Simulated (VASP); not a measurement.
## Energy of BN along an even scaling of the cell

System: BN (R3m, 2 atoms in the cell).
Method: Kohn-Sham DFT of a periodic cell, PBEsol, VASP PAW PBE potentials, recommended, no spin polarisation (VASP 6.6.1).

The 7 runs differ only in the geometry, by an even scaling of the cell at fixed fractional positions. The structure derives from a Materials Project entry.

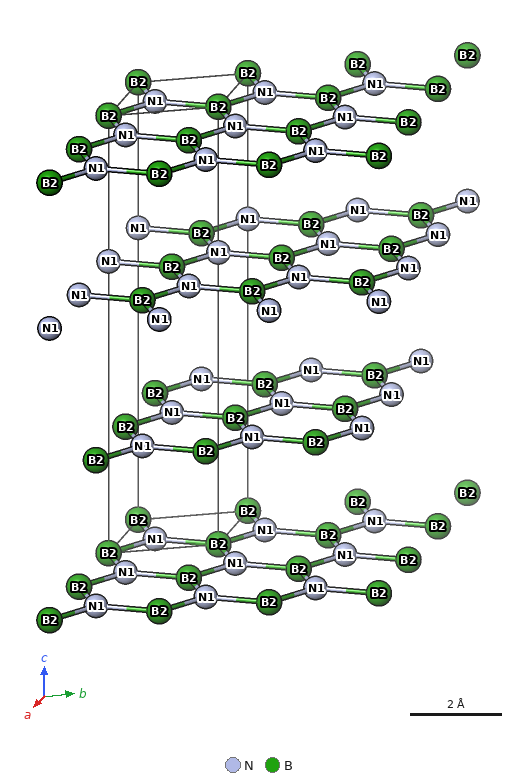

Figure 1. The structure of run 4 (ball-and-stick view of the cell 3 times as large as that of the calculation, set on its symmetry axes, repeated 3 × 3 × 1, seen slightly off an axis; atoms are numbered from 1 in the order of the input).

**INCAR of run 4**
```
SYSTEM = BN
PREC = Accurate
ENCUT = 520
EDIFF = 1E-7
ISMEAR = -1
SIGMA = 0.05
LREAL = .False.
LASPH = .True.
NELM = 80
ALGO = Normal
ISIF = 2
LWAVE = .False.
LCHARG = .False.
GGA = PS
NBANDS = 11
```

**KPOINTS of run 4**
```
regular mesh
0
Gamma
  12 12 12
  0 0 0
```

**POSCAR of run 4**
```
BN
1.0
    1.2511217832      0.7223354983      3.3729344033
   -1.2511217832      0.7223354983      3.3729344033
    0.0000000000     -1.4446709966      3.3729344033
N B
1 1
Direct
    0.6672382000      0.6672382000      0.6672382000
    0.0003288000      0.0003288000      0.0003288000
```

Command:
```bash
cat potpaw_PBE.64/N/POTCAR potpaw_PBE.64/B/POTCAR > POTCAR
mpirun -np 1 vasp_std > vasp.out
```

Lattice vectors (Å) and fractional positions of run 4:
```
   1.251122    0.722335    3.372934
  -1.251122    0.722335    3.372934
   0.000000   -1.444671    3.372934
N   0.667238  0.667238  0.667238
B   0.000329  0.000329  0.000329
```

Run 6 differs from it as follows:
```diff
-    1.2511217832      0.7223354983      3.3729344033
-   -1.2511217832      0.7223354983      3.3729344033
-    0.0000000000     -1.4446709966      3.3729344033
+    1.2675858000      0.7318410028      3.4173202092
+   -1.2675858000      0.7318410028      3.4173202092
+    0.0000000000     -1.4636820056      3.4173202092
```

**Results, with one run withheld**

```tsv
run	volume per atom (Å³)	free energy per atom, from the lowest run given (meV)	pressure (GPa)	gap on the mesh (eV)
1	8.596	31.31	17.71	4.24
2	8.779	14.43	11.63	4.22
3	8.962	4.19	6.08	4.20
4	9.145	0.00	1.02	4.18
5	9.328	1.33	−3.60	4.16
6	9.510	?	?	?
7	9.693	18.72	−11.68	4.11
```

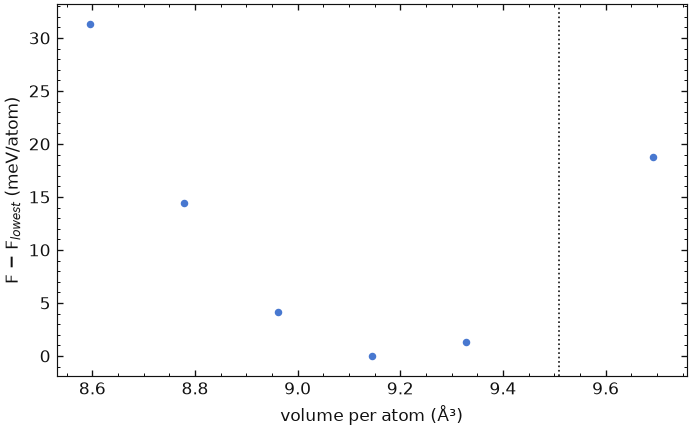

Figure 2. Free energy per atom of the runs given; the dotted line marks run 6.

Estimate the energy of run 6 from the others.

A cubic polynomial in V^(−2/3) (the Birch–Murnaghan form), fitted to the 6 runs given, misses them by at most 0.01 meV per atom. With x = V^(−2/3) − 0.22990 Å⁻², it reads F = 0.97933 + 1163.7 x + 2.9363e+05 x² − 3.4408e+05 x³ (meV per atom). At run 6 it gives 7.70 meV per atom, and the run itself gives 7.72. The slope of the fit gives a pressure −dF/dV of −7.68 GPa there, and the run prints −7.82 GPa. The two needn't agree exactly: the fit is approximate, and the printed stress carries an error of its own. The fit has its minimum at 9.190 Å³ per atom, where V d²F/dV² gives 238 GPa. Cell shape and fractional positions are held, so this is the stiffness under even scaling; the relaxed bulk modulus wasn't computed and can be far lower in a crystal of layers, chains or molecules like this one. The gap on the mesh goes, without turning, from 4.24 eV in run 1 to 4.11 eV in run 7; run 6 has 4.13 eV. These are gaps of this functional on this mesh, which can miss the band edges; they aren't the measured gap.

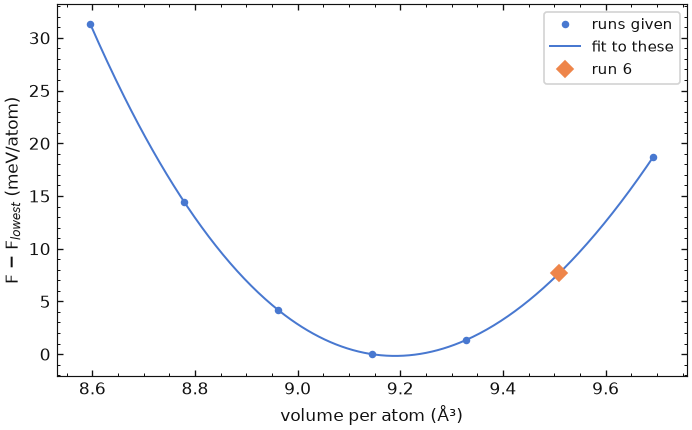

Figure 3. The fit and the withheld run.

**OSZICAR and lines of OUTCAR (run 6)**
```
N       E                     dE             d eps       ncg     rms          rms(c)
DAV:   1     0.135240253498E+02    0.13524E+02   -0.46020E+03  4198   0.684E+02
DAV:   2    -0.190554561997E+02   -0.32579E+02   -0.31566E+02  4967   0.160E+02
DAV:   3    -0.198775926817E+02   -0.82214E+00   -0.82093E+00  5063   0.236E+01
DAV:   4    -0.198802407220E+02   -0.26480E-02   -0.26480E-02  4692   0.149E+00
DAV:   5    -0.198802522856E+02   -0.11564E-04   -0.11564E-04  5110   0.858E-02    0.757E+00
DAV:   6    -0.184469706705E+02    0.14333E+01   -0.48719E+00  4703   0.120E+01    0.350E+00
DAV:   7    -0.183093447193E+02    0.13763E+00   -0.19805E-01  4896   0.335E+00    0.213E+00
DAV:   8    -0.182687619302E+02    0.40583E-01   -0.10362E-01  4980   0.194E+00    0.223E-01
DAV:   9    -0.182688153458E+02   -0.53416E-04   -0.25213E-03  4593   0.392E-01    0.125E-01
DAV:  10    -0.182691009464E+02   -0.28560E-03   -0.42799E-04  4655   0.147E-01    0.215E-02
DAV:  11    -0.182691210896E+02   -0.20143E-04   -0.38001E-05  5028   0.402E-02    0.190E-02
DAV:  12    -0.182691212764E+02   -0.18686E-06   -0.80057E-06  4635   0.182E-02    0.137E-03
DAV:  13    -0.182691213659E+02   -0.89527E-07   -0.27759E-07  4976   0.476E-03
   1 F= -.18269121E+02 E0= -.18269121E+02  d E =-.620289E-10
[... from OUTCAR:]
  free energy    TOTEN  =       -18.26912137 eV
  energy without entropy =      -18.26912137  energy(sigma->0) =      -18.26912137
 E-fermi :   2.8040     XC(G=0): -10.0417     alpha+bet :-10.4030
  free  energy   TOTEN  =       -18.2691213659 eV
  energy  without entropy=      -18.2691213659  energy(sigma->0) =      -18.26912137
```

Wall-clock times with 2 atoms in the input: PBEsol single point, 34 s; PBEsol equation of state (6 runs), 34 to 42 s each. They ran on one MPI rank of Intel Xeon Platinum 8375C (Ice Lake). Each time covers all that its run computed. The hosts were shared, so the times are rough.
